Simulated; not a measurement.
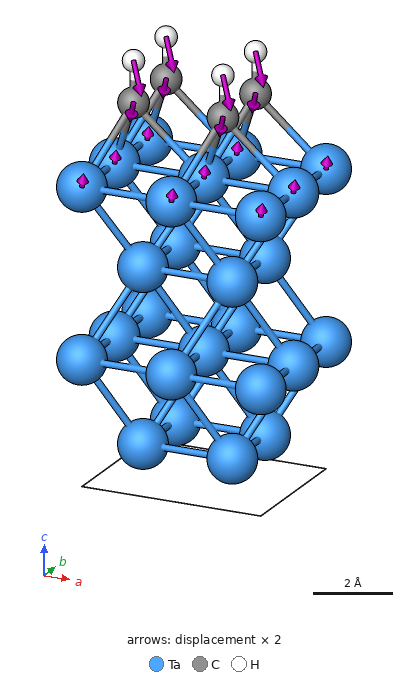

A constrained relaxation of a slab of composition Ta₄HC (cut from the Im-3m phase). The starting structure is drawn; purple arrows show the displacements, magnified 2 times.

A ball-and-stick model of the 2 × 2 repeat of the cell, outlined in the plane, without the vacuum, seen slightly off an axis.

Case: CH put at a hollow Ta-Ta-Ta site. The slab is the (1 1 0) face of Ta with CH on it. 2 atoms are held fixed.

Computed with DFT PBEsol, scalar-relativistic, plane waves, PAW. (plane-wave cutoff 420 eV; k-point mesh 11 × 11 × 1; occupations gaussian; smearing width 0.1 eV; no spin polarisation; dipole correction; atoms relaxed in a fixed cell; force threshold 0.03 eV/Å; at most 70 steps)

Q: Which element moves most?

A: Hydrogen: up to 0.52 Å, against 0.33 Å for carbon.

Q: Describe the change and its energy.

A: Over 7 geometry steps the energy falls by 1.457 eV per cell of the calculation. The largest force component left free by the constraints goes from 4.3 to 0.018 eV/Å. The H atom moves most: 0.52 Å at 39° to the normal (−c side). Largest moves by element: H 0.52 Å, C 0.33 Å, Ta 0.21 Å. The lattice vectors keep their values. Among the contacts that change: C–Ta 2.465 → 1.950 Å, C–Ta 2.641 → 2.396 Å, Ta–Ta 3.210 → 3.401 Å, Ta–Ta 2.759 → 2.936 Å. Among the angles between lasting bonds that change: Ta–C–H 136.6° → 110.9°, Ta–C–H 141.2° → 163.2°, Ta–C–Ta 67.5° → 80.9°. Cost: 76 s on 2 threads of Intel(R) Xeon(R) Platinum 8488C (Sapphire Rapids) (shared host), peak memory 0.58 GiB.

Limits of the set-up: the periodic images lie only 2.8 Å apart, so the values are limited by the cell's size.
